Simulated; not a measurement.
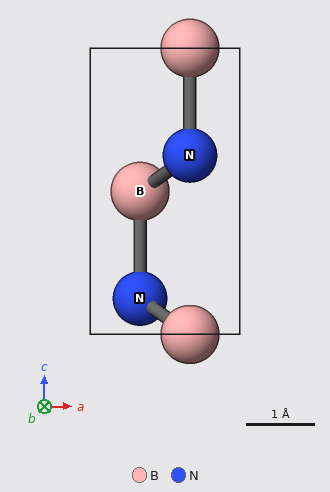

Fig. 1: The input geometry (ball-and-stick view of the cell of the calculation, along the b axis). Near neighbours in the crystal (not all of them lie inside the picture): B has 4 N at 1.57 to 1.58 Å; N has 4 B at 1.57 to 1.58 Å.

## Molecular dynamics, with input and output: BN

BN (4 atoms in the cell), computed with DFT LDA, scalar-relativistic, plane waves, PAW, no spin polarisation.

The structure derives from a Materials Project entry. It belongs to a series of runs on one base structure; here: input drawn at random.

Log
```
Warning: md: disabling space-group detection — thermal motion breaks the input geometry's symmetry, so no spatial operation reduces the k-mesh or symmetrises the density; time reversal is kept, so that k and −k are solved as one point where they differ and the mesh holds both, and exact exchange and, on two spinor components, a DFT+U term hold to it where the run has them: on two components no moment then forms, and a state that bears one, which a typed moment (crystal.atoms[].spin; refused beside efield: under a hybrid functional) reaches, can lie lower, under hf by electronvolts; crystal.symmetry.detect: false (a key that needs symmetry detection or time reversal refuses this as the deck is read) with time_reversal: false beside it drops time reversal too
Warning: basis.ecutwfc = 160 eV is below the records' recommended 420 eV, and the density's cutoff is lower with it unless basis.ecutrho_ratio is high enough to keep the records' density cutoff: compare with a run at a higher cutoff
Warning: output.stress: scf.convergence.dr2_threshold = 1e-7 eV (the SCF's general default) is looser than the 4e-10 eV advised for a printed stress (1e-10 eV for each atom of the cell: 4). What an SCF threshold leaves in a stress goes as its square root, and in the free energy as the threshold itself, and one threshold admits the most on a small cell: of the crystals measured, under no hybrid functional and no lock of the moments, on runs that ended without the residual-converged pass, on stresses that held no estimate of that error, the worst erred by over 100 MPa in a component at 1e-7 eV an atom and by under 5 at 1e-10. Set scf.convergence.dr2_threshold to 4e-10 eV or tighter. The threshold is an SCF's pass mark: one that does not reach it within its budget of iterations ends unconverged, or closes short of it on a stop that the run arms, and scf.convergence.dr2_threshold's page says what that costs each kind of run
scf.n_extra_bands = 2 over 8 filled bands (N_el = 16.0): the run solves 10 bands
Engine: dft, x86_64-unknown-linux-gnu
Pseudopotentials: kind: paw
Pseudopotential: B, paw, valence charge 3, recommended cutoff 420 eV (normal), B.paw
Pseudopotential: N, paw, valence charge 5, recommended cutoff 420 eV (normal), N.paw
Functional definition: SPW92
  exchange = slater_x
  correlation = pw_c
Crystal: 4 atoms, lattice volume = 23.876 Å³
Basis set: ecut = 160 eV, 111 PW (Γ)
Bands: 10, of which v1, the nominal top of the filled ones, is band 8 counted from 1 (7 counted from 0)
Symmetry: 1 space group operations
k-points: 9 of 18 (time reversal used)
Non-local potential: B, projectors of the file, l = 0: 2, l = 1: 2, l = 2: 1
Non-local potential: N, projectors of the file, l = 0: 2, l = 1: 2, l = 2: 1
PAW form: soft (Blöchl's): semilocal exchange-correlation on the pseudo side does not see the compensation charge
PAW frozen core: B, regenerated for the run's functional, and the local potential with it (the file was generated under x = pbe(κ = 0.804, μ = 0.2195149727645171), c = pbe(β = 0.06672455060314922))
PAW frozen core: N, regenerated for the run's functional, and the local potential with it (the file was generated under x = pbe(κ = 0.804, μ = 0.2195149727645171), c = pbe(β = 0.06672455060314922))
PAW one-centre angular grid: B, 110 points (default); XC on 64 Gauss nodes
PAW one-centre angular grid: N, 110 points (default); XC on 64 Gauss nodes
Initial density: superposition of atomic densities (neutral atoms: chi_scale 0, normalization atom), corrected by the library's trained network
Initial wavefunctions: pseudopotential atomic-orbital guess
Functional: x = slater, c = lda
SCF iter   1: F=—  HF=-1034.727735 eV  |F-HF|=—  |Δ(HF+E_count)|=         —  Δρ=1.84e-1  dr2=4.06e0  ethr=1.77e-3  ⟨swp⟩=4.9  Hψ=518  notcnv=0
preconditioner: auto → none  [insulator: Δε(μ)=6.361 eV  Ē_g=15.620 eV  σ=0.020 eV  W_gap=1.00  n_scr=2 (ndim 8)  ℏωp=30.4 eV  f_vac=0.000  D(μ)=0.00/eV (n_scr^D=0)  ε∞_Penn≈4.8]
SCF iter   2: F=—  HF=-1032.933118 eV  |F-HF|=—  |Δ(HF+E_count)|=    1.79e0  Δρ=5.94e-2  dr2=2.99e-1  ethr=1.77e-3  ⟨swp⟩=2.7  Hψ=264  notcnv=0
SCF iter   3: F=—  HF=-1032.814778 eV  |F-HF|=—  |Δ(HF+E_count)|=   1.18e-1  Δρ=2.68e-2  dr2=4.64e-2  ethr=1.77e-3  ⟨swp⟩=3.0  Hψ=162  notcnv=0
SCF iter   4: F=—  HF=-1032.790506 eV  |F-HF|=—  |Δ(HF+E_count)|=   2.43e-2  Δρ=1.17e-3  dr2=1.64e-4  ethr=2.90e-4  ⟨swp⟩=3.0  Hψ=180  notcnv=0
SCF iter   5: F=—  HF=-1032.790479 eV  |F-HF|=—  |Δ(HF+E_count)|=   2.76e-5  Δρ=3.16e-4  dr2=4.94e-5  ethr=1.02e-6  ⟨swp⟩=2.0  Hψ=142  notcnv=0
SCF iter   6: F=—  HF=-1032.790460 eV  |F-HF|=—  |Δ(HF+E_count)|=   1.86e-5  Δρ=8.27e-5  dr2=8.92e-7  ethr=3.08e-7  ⟨swp⟩=2.0  Hψ=141  notcnv=0
SCF iter   7: F=-1032.790460 eV  HF=-1032.790460 eV  |F-HF|=2.70e-9  |Δ(HF+E_count)|=   4.61e-8  Δρ=1.57e-5  dr2=2.60e-8  ethr=6.25e-10  ⟨swp⟩=5.0  Hψ=449  notcnv=0
SCF 1 converged in 7 iterations: F = -1032.790460 eV  dr2 = 2.60e-8
  greatest PAW one-centre occupation: 0.809 electrons in one spin orbital (limit 2), on the N atom at site 3 (counted from 0), in its partial waves of l = 0
md step     0: t =     0.00 fs  T =   450.0 K  F+E_penalty+E_count = -1032.79046032 eV  E_kin = 0.232668 eV  P_inst = 20.8281 GPa  (7 SCF iters)
Initial density: handed on by an earlier stage of this run
Initial wavefunctions: those handed on with the density
iter 1 solved again at ethr=4.36e-5 eV; its pass at ethr=3.10e-3 eV (dr2=6.98e-3 eV) is discarded
SCF iter   1: F=—  HF=-1032.784178 eV  |F-HF|=—  |Δ(HF+E_count)|=         —  Δρ=9.72e-3  dr2=7.07e-3  ethr=4.36e-5  ⟨swp⟩=1.7  Hψ=655  notcnv=0
preconditioner: auto → none  [insulator: Δε(μ)=7.230 eV  Ē_g=16.135 eV  σ=0.020 eV  W_gap=1.00  n_scr=2 (ndim 8)  ℏωp=30.4 eV  f_vac=0.000  D(μ)=0.00/eV (n_scr^D=0)  ε∞_Penn≈4.5]
SCF iter   2: F=—  HF=-1032.782767 eV  |F-HF|=—  |Δ(HF+E_count)|=   1.41e-3  Δρ=4.45e-3  dr2=1.37e-3  ethr=4.36e-5  ⟨swp⟩=3.0  Hψ=158  notcnv=0
SCF iter   3: F=—  HF=-1032.782682 eV  |F-HF|=—  |Δ(HF+E_count)|=   8.51e-5  Δρ=1.13e-3  dr2=5.13e-4  ethr=8.58e-6  ⟨swp⟩=2.0  Hψ=158  notcnv=0
SCF iter   4: F=—  HF=-1032.782530 eV  |F-HF|=—  |Δ(HF+E_count)|=   1.52e-4  Δρ=1.73e-4  dr2=2.89e-6  ethr=3.21e-6  ⟨swp⟩=2.0  Hψ=141  notcnv=0
SCF iter   5: F=—  HF=-1032.782530 eV  |F-HF|=—  |Δ(HF+E_count)|=   3.85e-7  Δρ=3.17e-5  dr2=1.31e-7  ethr=1.81e-8  ⟨swp⟩=2.3  Hψ=148  notcnv=0
SCF iter   6: F=-1032.782530 eV  HF=-1032.782530 eV  |F-HF|=7.52e-9  |Δ(HF+E_count)|=   7.70e-9  Δρ=1.05e-5  dr2=1.52e-8  ethr=6.25e-10  ⟨swp⟩=4.9  Hψ=416  notcnv=0
SCF 2 converged in 6 iterations: F = -1032.782530 eV  dr2 = 1.52e-8
md step     1: t =     2.00 fs  T =   329.4 K  F+E_penalty+E_count = -1032.78253007 eV  E_kin = 0.170299 eV  P_inst = 20.6093 GPa  (6 SCF iters)
iter 1 solved again at ethr=3.66e-5 eV; its pass at ethr=3.10e-3 eV (dr2=5.85e-3 eV) is discarded
SCF iter   1: F=—  HF=-1032.763947 eV  |F-HF|=—  |Δ(HF+E_count)|=         —  Δρ=9.13e-3  dr2=5.91e-3  ethr=3.66e-5  ⟨swp⟩=1.6  Hψ=655  notcnv=0
preconditioner: auto → none  [insulator: Δε(μ)=7.066 eV  Ē_g=16.097 eV  σ=0.020 eV  W_gap=1.00  n_scr=2 (ndim 8)  ℏωp=30.4 eV  f_vac=0.000  D(μ)=0.00/eV (n_scr^D=0)  ε∞_Penn≈4.6]
SCF iter   2: F=—  HF=-1032.762850 eV  |F-HF|=—  |Δ(HF+E_count)|=   1.10e-3  Δρ=4.20e-3  dr2=1.19e-3  ethr=3.66e-5  ⟨swp⟩=2.7  Hψ=139  notcnv=0
SCF iter   3: F=—  HF=-1032.762784 eV  |F-HF|=—  |Δ(HF+E_count)|=   6.67e-5  Δρ=9.91e-4  dr2=4.40e-4  ethr=7.42e-6  ⟨swp⟩=2.0  Hψ=154  notcnv=0
SCF iter   4: F=—  HF=-1032.762652 eV  |F-HF|=—  |Δ(HF+E_count)|=   1.31e-4  Δρ=1.45e-4  dr2=2.00e-6  ethr=2.75e-6  ⟨swp⟩=2.0  Hψ=140  notcnv=0
SCF iter   5: F=—  HF=-1032.762652 eV  |F-HF|=—  |Δ(HF+E_count)|=   2.62e-7  Δρ=3.02e-5  dr2=1.05e-7  ethr=1.25e-8  ⟨swp⟩=2.3  Hψ=151  notcnv=0
SCF iter   6: F=-1032.762652 eV  HF=-1032.762652 eV  |F-HF|=1.95e-9  |Δ(HF+E_count)|=   4.49e-9  Δρ=8.68e-6  dr2=7.53e-9  ethr=6.25e-10  ⟨swp⟩=4.9  Hψ=411  notcnv=0
SCF 3 converged in 6 iterations: F = -1032.762652 eV  dr2 = 7.53e-9
  greatest PAW one-centre occupation: 0.810 electrons in one spin orbital (limit 2), on the N atom at site 3 (counted from 0), in its partial waves of l = 0
md step     2: t =     4.00 fs  T =   349.8 K  F+E_penalty+E_count = -1032.76265190 eV  E_kin = 0.180873 eV  P_inst = 20.6586 GPa  (6 SCF iters)
iter 1 solved again at ethr=4.19e-5 eV; its pass at ethr=3.10e-3 eV (dr2=6.71e-3 eV) is discarded
SCF iter   1: F=—  HF=-1032.732843 eV  |F-HF|=—  |Δ(HF+E_count)|=         —  Δρ=9.99e-3  dr2=6.75e-3  ethr=4.19e-5  ⟨swp⟩=1.2  Hψ=648  notcnv=0
preconditioner: auto → none  [insulator: Δε(μ)=6.881 eV  Ē_g=16.042 eV  σ=0.020 eV  W_gap=1.00  n_scr=2 (ndim 8)  ℏωp=30.4 eV  f_vac=0.000  D(μ)=0.00/eV (n_scr^D=0)  ε∞_Penn≈4.6]
SCF iter   2: F=—  HF=-1032.731692 eV  |F-HF|=—  |Δ(HF+E_count)|=   1.15e-3  Δρ=4.61e-3  dr2=1.39e-3  ethr=4.19e-5  ⟨swp⟩=1.9  Hψ=101  notcnv=0
SCF iter   3: F=—  HF=-1032.731625 eV  |F-HF|=—  |Δ(HF+E_count)|=   6.76e-5  Δρ=1.06e-3  dr2=5.20e-4  ethr=8.70e-6  ⟨swp⟩=2.0  Hψ=153  notcnv=0
SCF iter   4: F=—  HF=-1032.731469 eV  |F-HF|=—  |Δ(HF+E_count)|=   1.56e-4  Δρ=1.48e-4  dr2=1.90e-6  ethr=3.25e-6  ⟨swp⟩=2.0  Hψ=139  notcnv=0
SCF iter   5: F=—  HF=-1032.731469 eV  |F-HF|=—  |Δ(HF+E_count)|=   1.43e-7  Δρ=3.76e-5  dr2=1.83e-7  ethr=1.19e-8  ⟨swp⟩=2.1  Hψ=162  notcnv=0
SCF iter   6: F=-1032.731469 eV  HF=-1032.731469 eV  |F-HF|=3.21e-9  |Δ(HF+E_count)|=   2.34e-8  Δρ=9.21e-6  dr2=1.01e-8  ethr=6.25e-10  ⟨swp⟩=4.8  Hψ=403  notcnv=0
SCF 4 converged in 6 iterations: F = -1032.731469 eV  dr2 = 1.01e-8
md step     3: t =     6.00 fs  T =   392.5 K  F+E_penalty+E_count = -1032.73146864 eV  E_kin = 0.202955 eV  P_inst = 20.7495 GPa  (6 SCF iters)
```

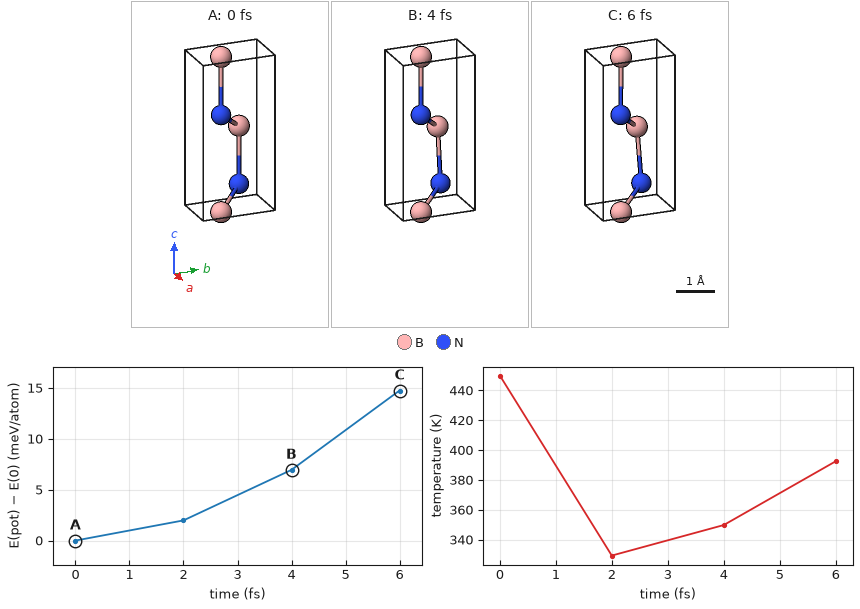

Fig. 2: Frames of the molecular dynamics (ball-and-stick, simulation cell, seen slightly off an axis) above the curves, on which the letters mark them. The trajectory kept here has 4 frames over 6 fs. The temperature starts at 450 K, ranges from 329 to 450 K and averages 371 K over the second half. The potential energy ends 14.7 meV/atom above its first value. With the common drift removed, the root-mean-square displacement is 0.05 Å.

```
SCF converged after 6 iterations
Free energy (F): -1032.731469 eV
Harris-Foulkes:  -1032.731469 eV  (|F-HF|=3.21e-9)
Internal energy: -1032.731469 eV  (E = F + TS)
E sigma→0 (E₀):  -1032.731469 eV
Fermi energy:    14.114156 eV
--- Per-component energies (eV) ---
  E_band       = 52.675693
  E_kinetic    = 377.590246
  E_local      = -310.550679  (includes V_loc(G=0)·N_el)
  E_nonlocal   = 90.541015
  E_hartree    = 85.383144
  E_xc         = -194.412834
  E_vxc        = -243.388328  (∫ρ·V_xc dr)
  E_paw        = -368.356868  (= ΣΔE_a)
  E_vpaw       = -32.301608  (= ΣTr[D̂ρ^β])
  E_aug_tail   = 0.019040  (compensation charges beyond the density's cutoff)
  E_ewald      = -713.196290
  E_core_change = 0.251757  (= ΣΔE_core)
  E_smearing   = -0.000000  (= −TS)
  E_closure    = 0.000000  (closes the sum)
  Σ components = -1032.731469   (vs F -1032.731469, Δ=0.00e0)
--- Forces (eV/Å), atoms counted from 1 ---
  atom   1  B      0.55174298     0.26332331    -0.17266114
  atom   2  B     -0.18752210     0.73242920     0.27936898
  atom   3  N      0.07490673    -0.27146418     0.30706494
  atom   4  N     -0.43900073    -0.72416536    -0.41433979
  max |Σ_I F_I| component: 5.67e-4 eV/Å
--- Stress (GPa, compression-positive) ---
       11.736024       9.654205       0.209133
        9.654202      24.001467       1.375132
        0.209132       1.375132      23.787255
  P = ⅓ Tr σ = 19.8416 GPa (198.416 kbar)
--- Band table (eV; the first three rows and the last of 9) ---
  k-point 0: bands = ["-7.9248", "-5.7064", "3.2422", "5.8368", "6.0024", "7.5121", "9.0349", "9.6403", "19.3650", "20.2489"]
  k-point 1: bands = ["-7.9361", "-5.6912", "3.3913", "5.5571", "5.8946", "7.6091", "9.0602", "9.7060", "19.2459", "20.3505"]
  k-point 2: bands = ["-6.1196", "-4.8702", "2.2559", "3.3241", "5.4152", "6.4599", "7.8119", "8.7701", "18.5770", "20.3469"]
  k-point 8: bands = ["-5.9444", "-4.9753", "1.3445", "2.6145", "6.0096", "7.9527", "8.1331", "9.9353", "17.5569", "17.8206"]
--- MD trajectory: 3 steps, t = 0.0 → 6.0 fs ---
  final state: T = 392.5 K   F+E_penalty+E_count = -1032.73146864 eV   E_kin = 0.202955 eV
```

File md.tsv
```
# step	time_fs	lagrangian_ev	e_kin_ev	conserved_ev	temperature_k	n_scf	instantaneous_pressure_gpa	pulay_correction_pressure_gpa	volume_ang3	basis_selection	selection_volumetric_strain	selection_max_deviatoric_strain	pulay_correction_read	pulay_correction_kernel_widenings	a_ang	b_ang	c_ang	alpha_deg	beta_deg	gamma_deg	quantum_kinetic_energy_ev	gyration_radius_ang	target_temperature_k	e_deformation_potential
0	0.000000	-1.0327904603e3	2.3266799808e-1	nan	450.0000	7	2.0828050822e1	2.7215222083e2	nan	nan	nan	nan	nan	nan	nan	nan	nan	nan	nan	nan	nan	nan	nan	0.0000000000e0
1	2.000000	-1.0327825301e3	1.7029881610e-1	nan	329.3726	6	2.0609311179e1	2.7205576530e2	nan	nan	nan	nan	nan	nan	nan	nan	nan	nan	nan	nan	nan	nan	nan	0.0000000000e0
2	4.000000	-1.0327626519e3	1.8087319590e-1	nan	349.8244	6	2.0658637632e1	2.7161683678e2	nan	nan	nan	nan	nan	nan	nan	nan	nan	nan	nan	nan	nan	nan	nan	0.0000000000e0
3	6.000000	-1.0327314686e3	2.0295538345e-1	nan	392.5332	6	2.0749507854e1	2.7097275943e2	nan	nan	nan	nan	nan	nan	nan	nan	nan	nan	nan	nan	nan	nan	nan	0.0000000000e0
```

Trajectory as extended XYZ (Å, eV, eV/Å), 4 frames, from step=0 to step=3
```
4
Lattice="2.5539 0.0000 0.0000 -1.2770 2.2118 0.0000 0.0000 0.0000 4.2269" Properties=species:S:1:pos:R:3:forces:R:3 step=0 time_fs=0.0 energy=-1032.79046 temperature=450.0 pressure_GPa=20.83
B     1.2770    0.7373    4.2257    0.1879  -0.1085  -0.1840
B     0.0000    1.4745    2.1123   -0.1879   0.1085  -0.1841
N     1.2770    0.7373    2.6430    0.2381  -0.1375   0.1843
N     0.0000    1.4745    0.5295   -0.2381   0.1375   0.1843
4
Lattice="2.5539 0.0000 0.0000 -1.2770 2.2118 0.0000 0.0000 0.0000 4.2269" Properties=species:S:1:pos:R:3:forces:R:3 step=1 time_fs=2.0 energy=-1032.78253 temperature=329.4 pressure_GPa=20.61
B     1.2616    0.7385    4.2248    0.3585  -0.0049  -0.1856
B     0.0064    1.4541    2.1036   -0.2078   0.3046  -0.0022
N     1.2785    0.7315    2.6448    0.1919  -0.1855   0.2307
N     0.0059    1.4929    0.5396   -0.3426  -0.1141  -0.0432
4
Lattice="2.5539 0.0000 0.0000 -1.2770 2.2118 0.0000 0.0000 0.0000 4.2269" Properties=species:S:1:pos:R:3:forces:R:3 step=2 time_fs=4.0 energy=-1032.76265 temperature=349.8 pressure_GPa=20.66
B     1.2501    0.7367    4.2254    0.4814   0.1224  -0.1836
B     0.0093    1.4325    2.0984   -0.2059   0.5149   0.1390
N     1.2798    0.7257    2.6475    0.1324  -0.2433   0.2715
N     0.0095    1.5110    0.5490   -0.4078  -0.3940  -0.2274
4
Lattice="2.5539 0.0000 0.0000 -1.2770 2.2118 0.0000 0.0000 0.0000 4.2269" Properties=species:S:1:pos:R:3:forces:R:3 step=3 time_fs=6.0 energy=-1032.73147 temperature=392.5 pressure_GPa=20.75
B     1.2440    0.7343    4.2261    0.5517   0.2633  -0.1727
B     0.0094    1.4091    2.0939   -0.1875   0.7324   0.2794
N     1.2800    0.7164    2.6506    0.0749  -0.2715   0.3071
N     0.0121    1.5308    0.5586   -0.4390  -0.7242  -0.4143
```

The run was set up as follows.

Input file
```yaml
crystal:
  lattice:
    - [2.5539396017, 0.0, 0.0]
    - [-1.2769698009, 2.2117765748, 0.0]
    - [0.0, 0.0, 4.226855]
  atoms:
    - { symbol: B, position: [0.6666666667, 0.3333333333, 0.999724] }
    - { symbol: B, position: [0.3333333333, 0.6666666667, 0.499724] }
    - { symbol: "N", position: [0.6666666667, 0.3333333333, 0.625276] }
    - { symbol: "N", position: [0.3333333333, 0.6666666667, 0.125276] }
basis:
  ecutwfc: 160
kpoints:
  mp_grid: { grid: [3, 3, 2], shift: [0.5, 0.5, 0.5] }
hamiltonian:
  xc: lda
scf:
  occupations: { method: gaussian, width: 0.02 }
  n_extra_bands: 2
output:
  forces: true
  stress: true
  eigenvalues: true
md:
  timestep: 2.0
  n_steps: 3
  ensemble: nvt_langevin
  temperature: 600
  initial_velocities: maxwell_boltzmann
  seed: 88
```

Run as:
```bash
dft run input.yaml --threads 1 --pin off --max-ram 1331MiB --backend cpu --events-out ev --progress --plain --runs-dir out
```

Summary

```json
{"quantity": "outcome", "value": "finished"}
{"quantity": "mean temperature over the second half", "value": "371 K"}
{"quantity": "trajectory", "value": "3 steps, 6 fs"}
{"quantity": "ensemble", "value": "nvt_langevin"}
{"quantity": "temperature in the input", "value": "600 K"}
{"quantity": "time step", "value": "2.0 fs"}
{"quantity": "space group of the start (tolerance 0.01 Å)", "value": "P6₃mc (186)"}
{"quantity": "electrons treated", "value": "16"}
{"quantity": "potential energy (free energy of the electrons) (last step)", "value": "−1032.7315 eV"}
{"quantity": "Fermi energy (last step)", "value": "14.114 eV"}
{"quantity": "gap on the k-point mesh (last step)", "value": "6.89 eV"}
{"quantity": "pressure (without the kinetic term) (last step)", "value": "19.84 GPa"}
{"quantity": "largest force (length of the vector) (last step)", "value": "0.943 eV/Å"}
{"quantity": "hardware", "value": "1 thread of an x86-64 CPU, shared host"}
{"quantity": "wall time", "value": "4 s"}
{"quantity": "peak memory", "value": "0.26 GiB"}
```

Remarks

The k-point mesh is coarse (a preliminary or cheap run), so energies and forces are approximate. The program warns: the cutoff is below the recommended one; the SCF threshold is looser than advised for the printed stress. So short a trajectory is not equilibrated. The logged temperature at the start can lie below the typed one, since it is counted over all degrees of freedom.
